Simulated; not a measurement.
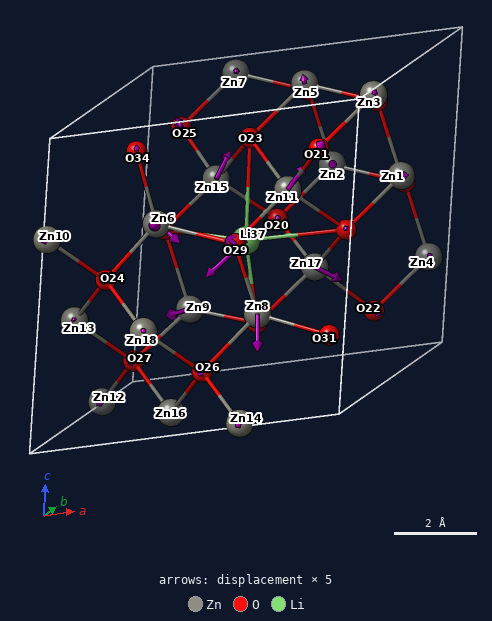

A relaxation of a defect cell of composition LiZn18O18. The starting structure is drawn; purple arrows show the displacements, 5 times their true length.

A ball-and-stick model of the cell of the calculation (origin shifted), seen slightly off an axis.

Atoms near the defect were shaken at random by about 0.05 Å in each direction, so part of the fall in energy undoes that.

All numbers below come from DFT PBE, scalar-relativistic, plane waves, PAW. (plane-wave cutoff 420 eV; k-point mesh 2 × 2 × 2; occupations gaussian; smearing width 0.02 eV; mesh shifted by (0.5, 0.5, 0.5); collinear spin; atoms relaxed in a fixed cell; force threshold 0.03 eV/Å; at most 40 steps)

Describe the change and its energy.

After 4 geometry steps the energy has fallen by 1.375 eV per cell of the calculation. The largest force component goes from 2.1 to 0.0055 eV/Å. The Li atom moves most: 0.28 Å along [−2 −1 −2]. Largest moves by element: Li 0.28 Å, Zn 0.21 Å, O 0.14 Å. The cell doesn't change. Among the contacts that change: Li–Zn 2.129 → 2.461 Å, Li–Zn 2.162 → 2.461 Å, Li–O 2.157 → 1.914 Å, Li–Zn 2.221 → 2.461 Å. Bond angles that change, for instance: O–Zn–O 112.4° → 98.4°, Zn–O–Li 62.1° → 75.8°, Zn–O–Li 62.7° → 75.8°. The run took 2.9 min on 8 threads of Arm Neoverse V1 (shared host), peak memory 3.4 GiB.

Limits of the set-up: the k-point mesh may be coarse for a cell with partly filled bands; the periodic images lie only 7.8 Å apart, so the values are limited by the cell's size.
